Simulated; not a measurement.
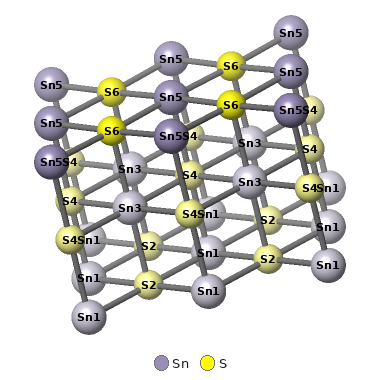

The system is Ni on a SnS(100) slab cut from the Fm-3m phase (6 atoms of substrate and one adsorbate in a 1 × 1 cell); the picture shows it without the atoms that are moved over the map. One Ni atom a 1 × 1 cell is placed over a mesh of places on the rigid (1 0 0) surface, and only its height is relaxed. Places are given modulo a cell vector. The map is drawn in real space over the plane of the surface. Grid: 6 × 6 points. Energies are in eV, from the lowest grid point. With one adsorbate in each 1 × 1 cell, its nearest image is 4.1 Å away, so neighbouring adsorbates interact. All numbers below come from DFT PBEsol, scalar-relativistic, plane waves, PAW.

Range: place along a₁ from 0.000 to 0.833; place along a₂ from 0.000 to 0.833.

Predict the map.

Answer. The lowest grid point is at a fourfold hollow (S–S–Sn–Sn), (0/6, 3/6) of the cell vectors; the map holds 2 wells of about this depth. It is the only kind of minimum in the scanned range. The highest grid point, the top site over a surface Sn atom, (0/6, 0/6) of the cell vectors, lies 1.78 eV above the lowest. On the interpolated surface the easiest way out of the lowest well to a well of about the same depth near a fourfold hollow (S–S–Sn–Sn), (3/6, 0/6) of the cell vectors passes a barrier of about 0.5 eV. At the lowest point the adsorbate has 2 Sn at 2.31 Å and 2 S at 2.33 Å as nearest neighbours, at the highest 1 Sn at 2.40 Å. Its relaxed height above the top atom is 1.10 Å at the lowest and 2.40 Å at the highest point.

| place along a₂ ↓, place along a₁ → | 0/6 | 1/6 | 2/6 | 3/6 | 4/6 | 5/6 |
| --- | --- | --- | --- | --- | --- | --- |
| 5/6 | 1.72 | 1.55 | 0.77 | 0.21 | 0.77 | 1.55 |
| 4/6 | 1.25 | 0.77 | 0.50 | 0.67 | 0.50 | 0.77 |
| 3/6 | 0.00 | 0.21 | 0.67 | 0.85 | 0.67 | 0.21 |
| 2/6 | 1.25 | 0.77 | 0.50 | 0.67 | 0.50 | 0.77 |
| 1/6 | 1.72 | 1.55 | 0.77 | 0.21 | 0.77 | 1.55 |
| 0/6 | 1.78 | 1.72 | 1.25 | 0.00 | 1.25 | 1.72 |

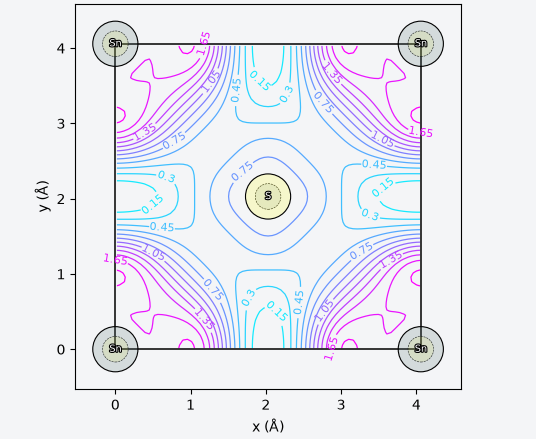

The picture shows contour lines labelled in eV (none above 1.8), labelled circles for the atoms of the top layer and small ones for the second layer, the outline of one cell of the plane. Between grid points the surface is interpolated.
